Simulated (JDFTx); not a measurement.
**Energy of ZnS along an even scaling of the cell**

System: ZnS (2 atoms in the cell).
Method: Kohn-Sham DFT of a periodic cell, PBE, PseudoDojo-SR-PBE-0.5-standard, no spin polarisation (JDFTx 1.7.0 (patched build)).

The 7 runs differ only in the geometry, by an even scaling of the cell at fixed fractional positions. The structure derives from an entry of the Crystallography Open Database.

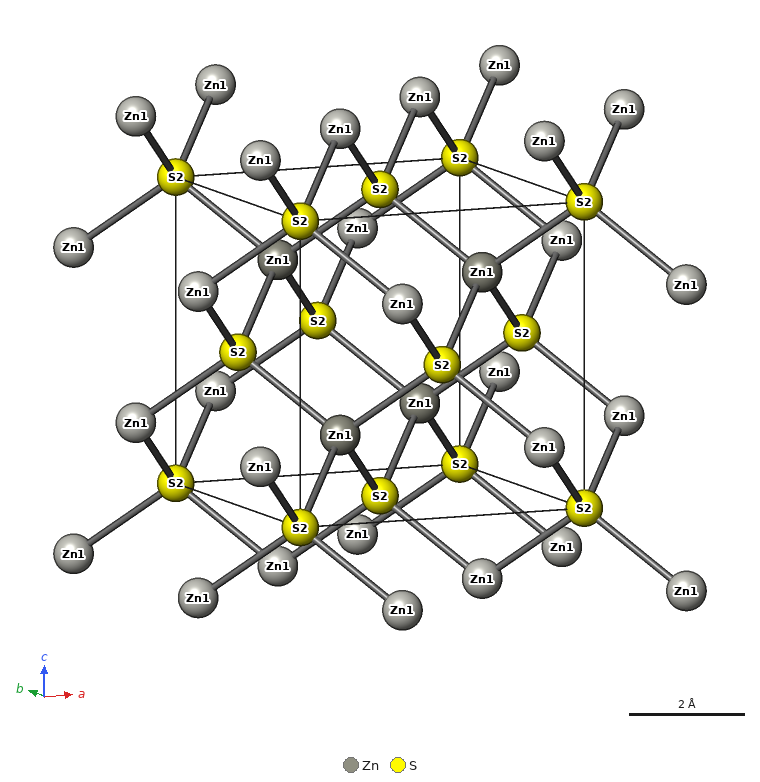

Figure 1. The structure of run 4 (ball-and-stick view of the cell 4 times as large as that of the calculation, set on its symmetry axes, seen slightly off an axis; neighbours outside the cell are drawn fainter; atoms are numbered from 1 in the order of the input).

## Input of run 4
```
lattice \
    0.0000000000     5.1060399887     5.1060399887 \
    5.1060399887     0.0000000000     5.1060399887 \
    5.1060399887     5.1060399887     0.0000000000
coords-type Lattice
ion Zn     0.7500000000     0.7500000000     0.7500000000 1
ion S      0.0000000000     0.0000000000     0.0000000000 1

ion-species pseudo/Zn.upf
ion-species pseudo/S.upf
elec-cutoff 42 336
elec-ex-corr gga-PBE
kpoint-folding 9 9 9
elec-smearing Fermi 0.0018374661
elec-n-bands 19
electronic-SCF nIterations 100 energyDiffThreshold 1e-09
electronic-minimize nIterations 30 energyDiffThreshold 1e-7
forces-output-coords Cartesian

dump-name run.$VAR
dump End Ecomponents EigStats BandEigs Kpoints Forces Stress ElecDensity Dtot KEdensity
```

Command:
```bash
jdftx -c 1 -i ZnS.in -o ZnS.out
```

Run 6 differs from it as follows:
```diff
-    0.0000000000     5.1060399887     5.1060399887 \
-    5.1060399887     0.0000000000     5.1060399887 \
-    5.1060399887     5.1060399887     0.0000000000
+    0.0000000000     5.1732324308     5.1732324308 \
+    5.1732324308     0.0000000000     5.1732324308 \
+    5.1732324308     5.1732324308     0.0000000000
```

## Results, with one run withheld

```tsv
run	volume per atom (Å³)	free energy per atom, from the lowest run given (meV)	pressure (GPa)	gap on the mesh (eV)
1	18.543	32.68	6.99	2.39
2	18.938	17.96	4.99	2.29
3	19.332	7.92	3.19	2.20
4	19.727	2.07	1.58	2.11
5	20.121	0.00	0.13	2.03
6	20.516	?	?	?
7	20.910	5.68	−2.35	1.86
```

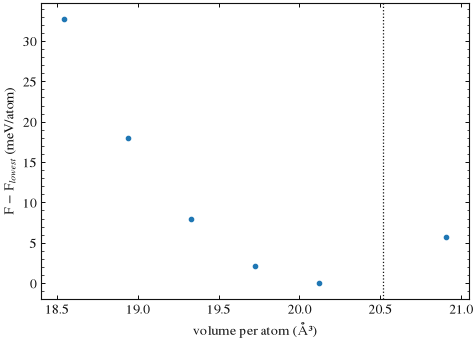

Figure 2. Free energy per atom of the runs given; the dotted line marks run 6.

Estimate the energy of run 6 from the others.

A cubic polynomial in V^(−2/3) (the Birch–Murnaghan form), fitted to the 6 runs given, misses them by at most 0.01 meV per atom. With x = V^(−2/3) − 0.13770 Å⁻², it reads F = 3.9173 + 2929.1 x + 5.4716e+05 x² + 7.8463e+05 x³ (meV per atom). At run 6 it gives 1.32 meV per atom, and the run itself gives 1.32. The slope of the fit gives a pressure −dF/dV of −1.18 GPa there, and the run prints −1.17 GPa. The fit has its minimum at 20.159 Å³ per atom, where V d²F/dV² gives 69.6 GPa: the bulk modulus at this level, since symmetry fixes the shape and the positions. The gap on the mesh goes, without turning, from 2.39 eV in run 1 to 1.86 eV in run 7; run 6 has 1.94 eV. These are gaps of this functional on this mesh, which can miss the band edges; they aren't the measured gap.

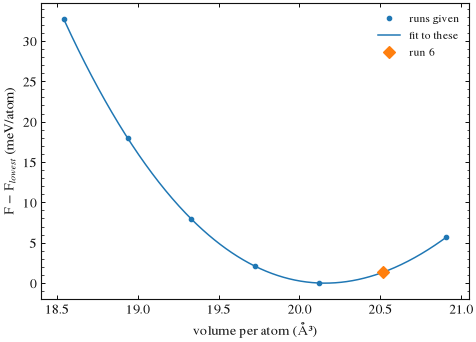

Figure 3. The fit and the withheld run.

## Some lines of the output (run 6)
```
[...]
unit cell volume = 276.896
     Etot =     -216.8707786795486641
        F =     -216.8707786795504262
	HOMO-LUMO gap: +0.071472
	Optical gap  : +0.071472 at state 0 ( [ +0.000000 +0.000000 +0.000000 ] spin 0 )
```

Timing: 7 timed runs behind this (PBE equation of state; inputs of 2 atoms) took 2.5 to 2.7 min of wall time each (median 2.7 min), on one thread of Arm Neoverse V1. The hosts were shared, so the times are rough.
